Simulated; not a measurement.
# Geometry relaxation, with input and output: Al3P3H14 (part 3 of 3)

Continued. System: Al3P3H14 (20 atoms in the cell). Method: DFT PBE, scalar-relativistic, plane waves, PAW, no spin polarisation; cutoff 420 eV, 1×1×1 k-mesh, Gaussian smearing of 0.05 eV. The structure derives from a Materials Project entry. It belongs to a series of runs on one base structure; here: cluster of 6 atoms cut as a cube about point 0.26 0.45 0.45, cut bonds capped with H.

Geometry of the input (Å; fractional positions):
```
14.5000  0.0000  0.0000
0.0000  15.6000  0.0000
0.0000  0.0000  12.4000
Al 0.3659  0.3616  0.5249
Al 0.6341  0.3616  0.5249
Al 0.5000  0.5774  0.5249
P  0.5000  0.4335  0.4606
P  0.3659  0.6493  0.4606
P  0.6341  0.6493  0.4606
H  0.3659  0.2649  0.4817
H  0.2759  0.4099  0.4817
H  0.3659  0.3616  0.6540
H  0.6341  0.2649  0.4817
H  0.7241  0.4099  0.4817
H  0.6341  0.3616  0.6540
H  0.5000  0.5774  0.6540
H  0.5000  0.4335  0.3460
H  0.3659  0.6493  0.3460
H  0.2860  0.6064  0.4989
H  0.3659  0.7351  0.4989
H  0.6341  0.6493  0.3460
H  0.7140  0.6064  0.4989
H  0.6341  0.7351  0.4989
```

File populations.tsv:
```
# site	symbol	l	j	q
# orbitals = lowdin
# n_electrons = 38.000000
# spilling = 0.020146
0	Al	0_3S	-	0.841344
0	Al	1_3P	-	1.620060
1	Al	0_3S	-	0.841344
1	Al	1_3P	-	1.620060
2	Al	0_3S	-	0.760340
2	Al	1_3P	-	1.777178
3	P	0_3S	-	1.379242
3	P	1_3P	-	3.886208
4	P	0_3S	-	1.384556
4	P	1_3P	-	3.347134
5	P	0_3S	-	1.384556
5	P	1_3P	-	3.347134
6	H	0_1S	-	1.185222
7	H	0_1S	-	1.213238
8	H	0_1S	-	1.187683
9	H	0_1S	-	1.185222
10	H	0_1S	-	1.213238
11	H	0_1S	-	1.187683
12	H	0_1S	-	1.206989
13	H	0_1S	-	0.953104
14	H	0_1S	-	0.949800
15	H	0_1S	-	0.941649
16	H	0_1S	-	0.965001
17	H	0_1S	-	0.949800
18	H	0_1S	-	0.941649
19	H	0_1S	-	0.965001
```

Trajectory as extended XYZ (Å, eV, eV/Å), 5 of the 22 frames kept, from step=1 to step=22:
```
20
Lattice="14.5000 0.0000 0.0000 0.0000 15.6000 0.0000 0.0000 0.0000 12.4000" Properties=species:S:1:pos:R:3:forces:R:3 step=1 energy=-4098.82647
Al    5.3062    5.6403    6.5091   -0.8917  -0.6278   0.3858
Al    9.1938    5.6403    6.5091    0.8917  -0.6278   0.3858
Al    7.2500    9.0071    6.5091    0.0000  -2.0403   0.5216
P     7.2500    6.7625    5.7109    0.0000   0.7673  -0.0008
P     5.3062   10.1293    5.7109    0.6788  -0.2218   0.1959
P     9.1938   10.1293    5.7109   -0.6788  -0.2218   0.1959
H     5.3062    4.1328    5.9730    0.2561  -0.1128  -0.2725
H     4.0006    6.3940    5.9730   -0.1961   0.5363  -0.2579
H     5.3062    5.6403    8.1091    0.2680   0.2768   0.2113
H     9.1938    4.1328    5.9730   -0.2561  -0.1128  -0.2725
H    10.4994    6.3940    5.9730    0.1961   0.5363  -0.2579
H     9.1938    5.6403    8.1091   -0.2680   0.2768   0.2113
H     7.2500    9.0071    8.1091    0.0000   0.4057  -0.1504
H     7.2500    6.7625    4.2909    0.0000   0.1468  -0.0875
H     5.3062   10.1293    4.2909   -0.4491   0.2749   0.1831
H     4.1475    9.4604    6.1867   -0.0223   0.1992  -0.2247
H     5.3062   11.4672    6.1867   -0.5306   0.0364  -0.3609
H     9.1938   10.1293    4.2909    0.4491   0.2749   0.1831
H    10.3525    9.4604    6.1867    0.0223   0.1992  -0.2247
H     9.1938   11.4672    6.1867    0.5306   0.0364  -0.3609
20
Lattice="14.5000 0.0000 0.0000 0.0000 15.6000 0.0000 0.0000 0.0000 12.4000" Properties=species:S:1:pos:R:3:forces:R:3 step=6 energy=-4100.13162
Al    4.9384    5.8806    6.4175   -0.0843  -0.1248  -0.1137
Al    9.5616    5.8806    6.4175    0.0843  -0.1248  -0.1137
Al    7.2500    8.5014    6.8478    0.0000   0.0182  -0.0887
P     7.2500    6.4921    5.7275    0.0000   0.0203  -0.0825
P     5.3280    9.7667    5.8369   -0.0170  -0.0697   0.0223
P     9.1720    9.7667    5.8369    0.0170  -0.0697   0.0223
H     4.6600    4.3683    5.9140    0.0398   0.1732   0.0862
H     4.0530    7.0452    5.6854    0.0565  -0.0504  -0.0063
H     5.1057    6.1905    7.9974    0.0129   0.0353  -0.0004
H     9.8400    4.3683    5.9140   -0.0398   0.1732   0.0862
H    10.4470    7.0452    5.6854   -0.0565  -0.0504  -0.0063
H     9.3943    6.1905    7.9974   -0.0129   0.0353  -0.0004
H     7.2500    9.0471    8.3312    0.0000  -0.0299   0.0442
H     7.2500    7.0207    4.3938    0.0000  -0.0482   0.0935
H     5.1725    9.7455    4.4288    0.0121  -0.0090   0.0252
H     4.1351    9.1066    6.2187   -0.0248   0.0445  -0.0029
H     5.0231   11.1291    6.1008    0.0328   0.0207   0.0057
H     9.3275    9.7455    4.4288   -0.0121  -0.0090   0.0252
H    10.3649    9.1066    6.2187    0.0248   0.0445  -0.0029
H     9.4769   11.1291    6.1008   -0.0328   0.0207   0.0057
20
Lattice="14.5000 0.0000 0.0000 0.0000 15.6000 0.0000 0.0000 0.0000 12.4000" Properties=species:S:1:pos:R:3:forces:R:3 step=11 energy=-4100.65877
Al    4.9508    6.0702    6.2256    0.0547  -0.1247   0.0292
Al    9.5492    6.0702    6.2256   -0.0547  -0.1247   0.0292
Al    7.2500    7.9318    6.9720    0.0000  -0.2648   0.1291
P     7.2500    6.1713    5.4211    0.0000   0.0702  -0.3895
P     5.4042    9.4947    5.9834   -0.3393   0.2038   0.1513
P     9.0958    9.4947    5.9834    0.3393   0.2038   0.1513
H     4.3829    4.5717    6.4063    0.0635   0.2205   0.0514
H     4.1980    7.1106    5.2361    0.0128  -0.0172   0.0539
H     5.3509    6.9200    7.6120    0.0808   0.0175  -0.0407
H    10.1171    4.5717    6.4063   -0.0635   0.2205   0.0514
H    10.3020    7.1106    5.2361   -0.0128  -0.0172   0.0539
H     9.1491    6.9200    7.6120   -0.0808   0.0175  -0.0407
H     7.2500    8.5529    8.4316    0.0000   0.0399  -0.0595
H     7.2500    6.9387    4.2134    0.0000  -0.1096   0.0663
H     5.1278    9.5288    4.5913    0.0011   0.0117   0.0618
H     4.0679    9.3574    6.4816    0.3724   0.0722  -0.1268
H     5.5515   10.9125    6.1940    0.0056  -0.2505  -0.0526
H     9.3722    9.5288    4.5913   -0.0011   0.0117   0.0618
H    10.4321    9.3574    6.4816   -0.3724   0.0722  -0.1268
H     8.9485   10.9125    6.1940   -0.0056  -0.2505  -0.0526
20
Lattice="14.5000 0.0000 0.0000 0.0000 15.6000 0.0000 0.0000 0.0000 12.4000" Properties=species:S:1:pos:R:3:forces:R:3 step=17 energy=-4101.03959
Al    5.1696    5.9999    6.1740    0.0075   0.0106  -0.0132
Al    9.3304    5.9999    6.1740   -0.0075   0.0106  -0.0132
Al    7.2500    7.7585    6.9256    0.0000  -0.0099   0.0128
P     7.2500    6.2341    5.0071    0.0000   0.0037   0.0116
P     5.4085    9.4778    5.9511   -0.0695   0.0415  -0.0335
P     9.0915    9.4778    5.9511    0.0695   0.0415  -0.0335
H     4.7531    4.5191    6.5772    0.0097  -0.0132   0.0086
H     4.1035    7.0643    5.6143   -0.0035  -0.0067  -0.0144
H     5.8823    6.7578    7.5523    0.0015  -0.0074   0.0098
H     9.7469    4.5191    6.5772   -0.0097  -0.0132   0.0086
H    10.3965    7.0643    5.6143    0.0035  -0.0067  -0.0144
H     8.6177    6.7578    7.5523   -0.0015  -0.0074   0.0098
H     7.2500    8.7915    8.1521    0.0000   0.0301   0.0095
H     7.2500    7.0875    3.8750    0.0000   0.0298  -0.0211
H     4.8543    9.5753    4.6410    0.0132  -0.0115   0.0824
H     4.1917    9.5857    6.6796    0.0705  -0.0023  -0.0296
H     5.7982   10.8476    6.0800   -0.0241  -0.0382  -0.0167
H     9.6457    9.5753    4.6410   -0.0132  -0.0115   0.0824
H    10.3083    9.5857    6.6796   -0.0705  -0.0023  -0.0296
H     8.7018   10.8476    6.0800    0.0241  -0.0382  -0.0167
20
Lattice="14.5000 0.0000 0.0000 0.0000 15.6000 0.0000 0.0000 0.0000 12.4000" Properties=species:S:1:pos:R:3:forces:R:3 step=22 energy=-4101.05352
Al    5.2029    5.9957    6.1540   -0.0095   0.0240   0.0098
Al    9.2971    5.9957    6.1540    0.0095   0.0240   0.0098
Al    7.2500    7.7736    6.8955    0.0000   0.0135  -0.0128
P     7.2500    6.2855    4.9393    0.0000  -0.0028  -0.0139
P     5.3390    9.4634    5.9389    0.0009  -0.0146   0.0047
P     9.1610    9.4634    5.9389   -0.0009  -0.0146   0.0047
H     4.9097    4.4946    6.5882    0.0030  -0.0156   0.0002
H     4.0571    6.9885    5.6285   -0.0039  -0.0026  -0.0109
H     5.8914    6.7921    7.5331    0.0151  -0.0071   0.0018
H     9.5903    4.4946    6.5882   -0.0030  -0.0156   0.0002
H    10.4429    6.9885    5.6285    0.0039  -0.0026  -0.0109
H     8.6086    6.7921    7.5331   -0.0151  -0.0071   0.0018
H     7.2500    8.8755    8.0634    0.0000   0.0004   0.0084
H     7.2500    7.2514    3.8980    0.0000  -0.0079   0.0192
H     4.6114    9.5122    4.7183   -0.0039   0.0022  -0.0053
H     4.2306    9.5846    6.8172   -0.0016  -0.0017   0.0000
H     5.7155   10.8391    5.9731    0.0062   0.0138  -0.0007
H     9.8886    9.5122    4.7183    0.0039   0.0022  -0.0053
H    10.2694    9.5846    6.8172    0.0016  -0.0017   0.0000
H     8.7845   10.8391    5.9731   -0.0062   0.0138  -0.0007
```

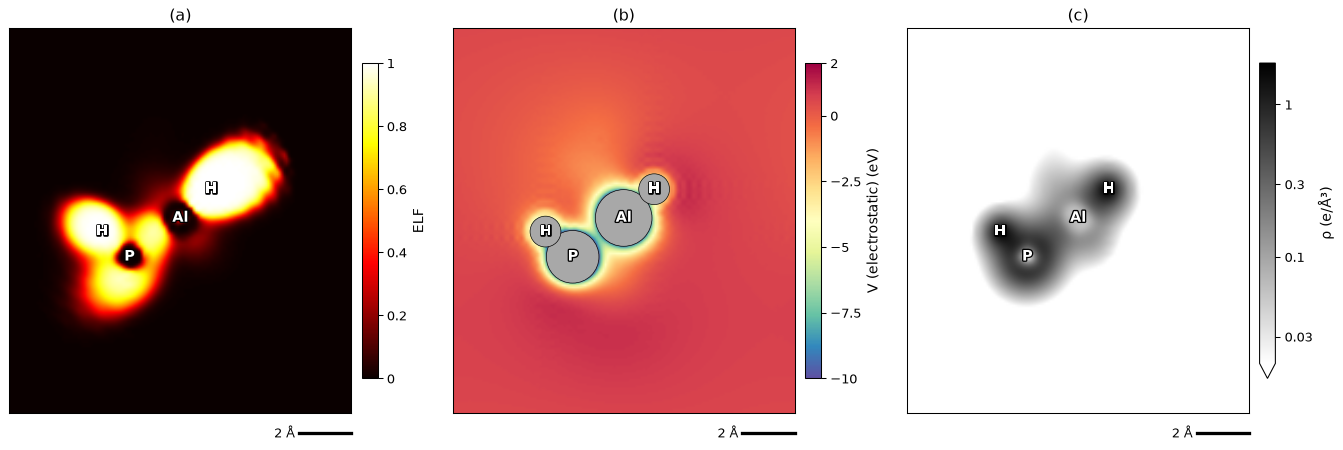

Fig. 1: (a) electron localisation function; (b) electrostatic potential (local pseudopotential plus Hartree) felt by an electron; (c) valence pseudo-density on the (100) plane of the calculation cell, a cut from vacuum to vacuum. Grey discs, where drawn, cover atomic cores. Atoms in the plane: Al, P and H. Al–H (1.61 Å): ρ is about 0.44 e/Å³ halfway; the ELF is about 1 at the midpoint. The density dies away to nearly zero in the vacuum. The fields are those of the smooth PAW valence density.

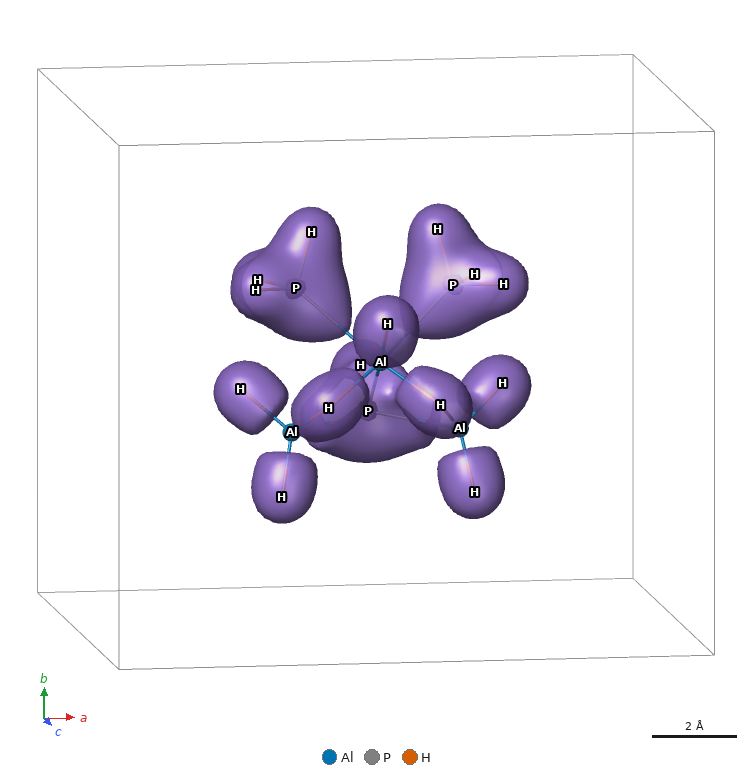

Fig. 2: Isosurface of the valence pseudo-density at 0.2 e/Å³ (purple), seen from the side, at a tilt. Sticks mark near contacts. At this value the density breaks into separate islands; it holds about 65 % of the electrons treated as valence. On the grid the lowest density along these lines, outside the cores, is 1 e/Å³ (P–H, 1.42 Å), 0.39 e/Å³ (Al–H, 1.59 Å), 0.34 e/Å³ (Al–P, 2.40 Å) and 0.29 e/Å³ (Al–H, 1.74 Å).

Results in brief:

```csv
quantity,value
outcome,converged
electrons treated,38
free energy,−4101.0535 eV
Fermi energy,−3.196 eV
gap on the k-point mesh,3.85 eV
final volume,2804.88 Å³
largest force (length of the vector) at the end,0.028 eV/Å
hardware,"4 threads of Arm Neoverse V2, 24 GiB of memory available, shared host"
wall time,72 s (CPU time 4.5 min)
peak memory,1.4 GiB
```

Notes:

The program warns: the exchange-correlation potential is rough where the density is thin.
